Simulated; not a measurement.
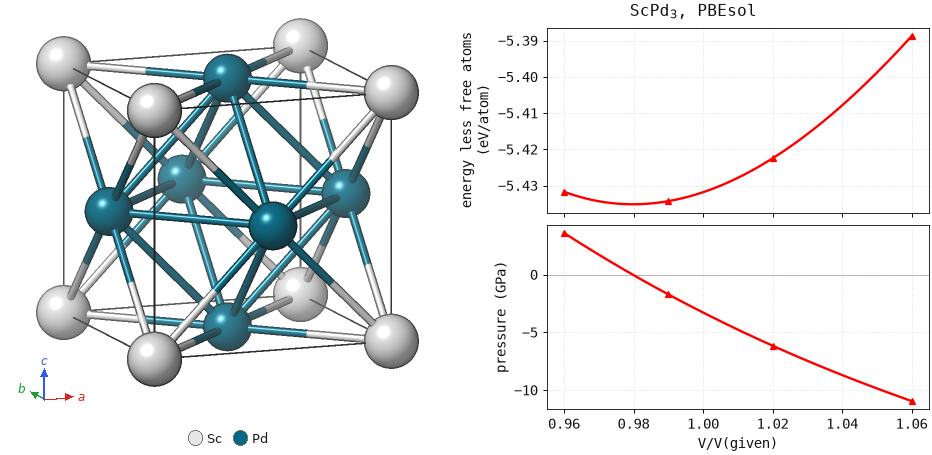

Plotted: energy less free atoms and pressure against V/V(given) for ScPd₃, space group Pm-3m (No. 221). The conventional cell is drawn beside the plot.

The given structure:
```
Sc Pd
1.0
     3.96900    0.00000    0.00000
     0.00000    3.96900    0.00000
     0.00000    0.00000    3.96900
Sc Pd
1 3
Direct
  0.00000 0.00000 0.00000
  0.00000 0.50000 0.50000
  0.50000 0.00000 0.50000
  0.50000 0.50000 0.00000
```

Computed with an electronic-structure code: periodic Kohn-Sham DFT of a crystal at fixed atoms, scaled to the stated factor times the given cell; pressure positive in compression, energy less spherical unpolarised free atoms. Level: PBEsol.

method all-electron LAPW; relativity scalar; k mesh 8×8×8; occupations Fermi–Dirac; smearing width 0.05 eV; basis error target 1 (meV/atom); nucleus Gaussian.

V(given) is 15.63 Å³/atom.

Where does the curve of the energy less free atoms have its lowest point?

Answer. The lowest computed point is at V/V(given) 0.99 (−5.4343 eV/atom).

How does the pressure vary with V/V(given)?

Answer. It falls from 3.6 GPa at V/V(given) 0.96 to −11.0 GPa at 1.06, and changes sign near 0.98.

The computed values:

```tsv
V/V(given)	energy less free atoms (eV/atom)	pressure (GPa)
0.96	-5.4317	3.6
0.99	-5.4343	-1.7
1.02	-5.4225	-6.2
1.06	-5.3888	-11.0
```

Time and hardware: 4 timed runs behind this (inputs of 4 atoms) took 1.9 to 2 min of wall time each, on one thread of Intel Xeon at 2.5 GHz (Skylake/Cascade Lake). Launch command: `dft run input.yaml --threads 1 --pin off --max-ram 4096MiB --backend cpu --events-out ev --progress --plain --runs-dir out`. The hosts were shared with other jobs. The program was a development build.
